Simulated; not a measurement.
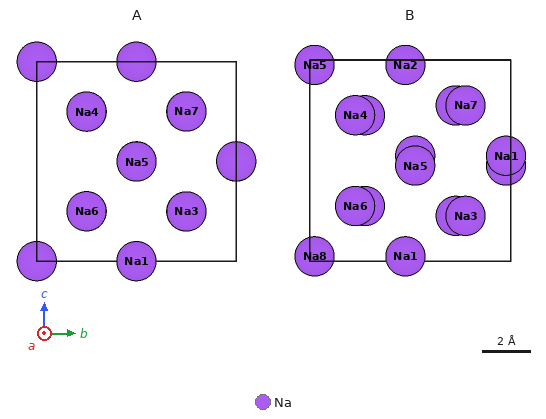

Two geometries of a crystal of Na (built on the database_220 type), drawn at one scale. One is the start of a relaxation, the other its converged end. A spheres-only model of the conventional cell (2 times the calculation's cell), seen along the a axis. Lengths and directions refer to the drawn axes.

All numbers below come from DFT PBE, scalar-relativistic, plane waves, PAW. (plane-wave cutoff 420 eV; k-point mesh 6 × 6 × 6; occupations gaussian; smearing width 0.1 eV; no spin polarisation; cell and atoms relaxed; force threshold 0.01 eV/Å; at most 80 steps)

Question: Which of the two is the end point?

Answer: Structure A is the relaxed one. Case: structure listed in a database for this formula (I-43d, No. 220). The largest moves relative to the cell, 0.35 Å, are those of 8 atoms (Na1, Na2, Na3, Na4 and others). Na5 goes along [1 −1 1]. The drawn cell changes as follows: a = b = c 8.466 → 8.398 Å (−0.8 %); the volume changes by −2.4 %. Near-neighbour distances that change, for instance: Na1–Na2 3.843 → 4.192 Å, Na1–Na3 3.712 → 3.636 Å, Na1–Na6 3.666 → 3.636 Å. The space group, which depends on the tolerance, stays I-43d (No. 220). After 4 accepted moves (5 points after the start) the energy has fallen by 45.9 meV per cell of the calculation. Largest force component: 0.021 eV/Å at the start, 0.00023 eV/Å at the end. The pressure goes from −0.14 to −0.01 GPa. The SCF was repeated once at an unchanged geometry on a basis and grid sized afresh for the cell, which shifted the energy by 0.1 meV per cell of the calculation at most.

Run time: the PBE cell relaxation behind this (8 atoms in its input) needed 56 s of wall time on one thread (processor not recorded). The program was a development build.
